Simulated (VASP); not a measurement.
**A series of single points on Ta3N**

System: Ta3N (P-3m1, 4 atoms in the cell).
Method: Kohn-Sham DFT of a periodic cell, PBEsol, VASP PAW PBE potentials, recommended, no spin polarisation (VASP 6.6.1).

The 7 runs differ only in the geometry, by an even scaling of the cell at fixed fractional positions. The structure derives from a Materials Project entry.

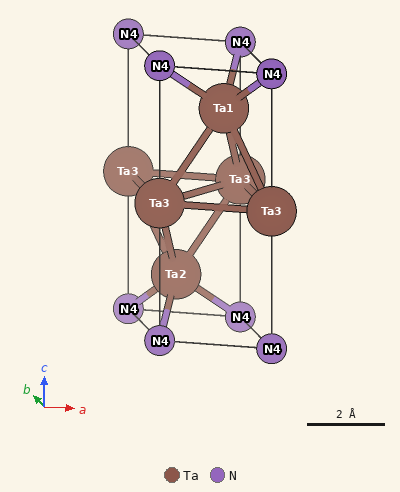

Figure 1. The structure of run 4 (ball-and-stick view of the cell of the calculation, seen slightly off an axis; atoms are numbered from 1 in the order of the input). An atom can appear more than once, as a periodic image.

### INCAR of run 4
```
SYSTEM = Ta3N
ALGO = Normal ; EDIFF = 1E-7
ENCUT = 520 ; GGA = PS
ISIF = 2 ; ISMEAR = -1
LASPH = .True. ; LCHARG = .True.
LELF = .True. ; LREAL = .False.
LVHAR = .True. ; LWAVE = .False.
NBANDS = 27 ; NELM = 60
PREC = Accurate ; SIGMA = 0.05
```

### KPOINTS of run 4
```
k-points
0
Gamma
  10 10 4
  0 0 0
```

### POSCAR of run 4
```
Ta3N
1.0
    3.0322239879      0.0000000000      0.0000000000
   -1.5161119940      2.6259830035      0.0000000000
    0.0000000000      0.0000000000      7.5241370000
Ta N
3 1
Direct
    0.6666666667      0.3333333333      0.8260700000
    0.3333333333      0.6666666667      0.1739300000
    0.0000000000      0.0000000000      0.5000000000
    0.0000000000      0.0000000000      0.0000000000
```

Command:
```bash
cat potpaw_PBE.64/Ta_pv/POTCAR potpaw_PBE.64/N/POTCAR > POTCAR
mpirun -np 1 vasp_std > vasp.out
```

Run 2 has the same physical settings and fractional positions; its lattice vectors (Å) are:
```
   2.991243    0.000000    0.000000
  -1.495621    2.590492    0.000000
   0.000000    0.000000    7.422447
```

### Results, with one run withheld

```csv
run,volume per atom (Å³),"free energy per atom, from the lowest run given (meV)",pressure (GPa)
1,14.079,10.60,8.75
2,14.379,?,?
3,14.678,0.00,−2.83
4,14.978,9.83,−7.76
5,15.277,28.43,−12.20
6,15.577,54.90,−16.19
7,15.877,88.44,−19.78
```

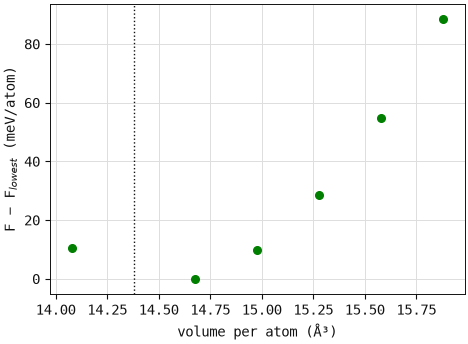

Figure 2. Free energy per atom of the runs given; the dotted line marks run 2.

Estimate the energy of run 2 from the others.

A cubic polynomial in V^(−2/3) (the Birch–Murnaghan form), fitted to the 6 runs given, misses them by at most 0.03 meV per atom. With x = V^(−2/3) − 0.16399 Å⁻², it reads F = 14.021 − 7676.4 x + 9.5509e+05 x² + 7.221e+05 x³ (meV per atom). At run 2 it gives −0.14 meV per atom, and the run itself gives −0.11. The slope of the fit gives a pressure −dF/dV of 2.73 GPa there, and the run prints 2.66 GPa. The two needn't agree exactly: the fit is approximate, and the printed stress carries an error of its own. The fit has its minimum at 14.524 Å³ per atom, where V d²F/dV² gives 267 GPa. Cell shape and fractional positions are held, so this is the stiffness under even scaling; the relaxed bulk modulus wasn't computed.

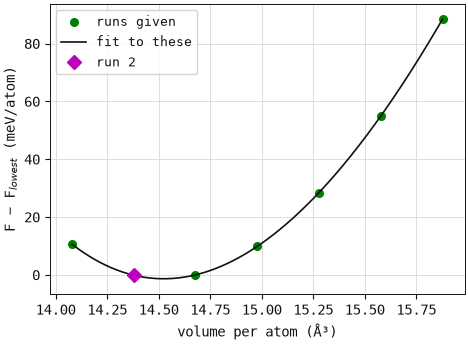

Figure 3. The fit and the withheld run.

### OSZICAR and lines of OUTCAR (run 2)
```
N       E                     dE             d eps       ncg     rms          rms(c)
DAV:   1     0.335187637999E+03    0.33519E+03   -0.21267E+04  2700   0.148E+03
DAV:   2    -0.362860735381E+02   -0.37147E+03   -0.36282E+03  3043   0.429E+02
DAV:   3    -0.519079377086E+02   -0.15622E+02   -0.15282E+02  3422   0.813E+01
DAV:   4    -0.521348133140E+02   -0.22688E+00   -0.22597E+00  3365   0.971E+00
DAV:   5    -0.521376421802E+02   -0.28289E-02   -0.28257E-02  3429   0.969E-01    0.315E+01
DAV:   6    -0.489035245822E+02    0.32341E+01   -0.13767E+01  3498   0.224E+01    0.150E+01
DAV:   7    -0.484999707521E+02    0.40355E+00   -0.19117E+00  3261   0.870E+00    0.615E+00
DAV:   8    -0.484514355382E+02    0.48535E-01   -0.49467E-01  3620   0.415E+00    0.991E-01
DAV:   9    -0.484338403017E+02    0.17595E-01   -0.23855E-01  3474   0.283E+00    0.555E-01
DAV:  10    -0.484294350326E+02    0.44053E-02   -0.30948E-02  3487   0.908E-01    0.209E-01
DAV:  11    -0.484290755149E+02    0.35952E-03   -0.28070E-03  3719   0.348E-01    0.552E-02
DAV:  12    -0.484290564415E+02    0.19073E-04   -0.19358E-04  3313   0.940E-02    0.254E-02
DAV:  13    -0.484290548759E+02    0.15655E-05   -0.20624E-05  3400   0.247E-02    0.721E-03
DAV:  14    -0.484290543384E+02    0.53752E-06   -0.17666E-06  3412   0.841E-03    0.290E-03
DAV:  15    -0.484290543351E+02    0.33679E-08   -0.49249E-07  3000   0.402E-03
   1 F= -.48429054E+02 E0= -.48416680E+02  d E =-.247490E-01
[... from OUTCAR:]
  free energy    TOTEN  =       -48.42905434 eV
  energy without entropy =      -48.40430538  energy(sigma->0) =      -48.41667986
 E-fermi :   6.8454     XC(G=0): -13.0227     alpha+bet :-14.0048
  free  energy   TOTEN  =       -48.4290543351 eV
  energy  without entropy=      -48.4043053783  energy(sigma->0) =      -48.41667986
```

Notes: Spin–orbit coupling is left out, which matters for Ta.

Wall times with 4 atoms in the input: PBEsol equation of state (6 runs), 58 to 77 s each; PBEsol single point, 79 s. They ran on one MPI rank of Intel Xeon Platinum 8488C (Sapphire Rapids). This isn't a like-for-like benchmark. The hosts were shared, so the times are rough.
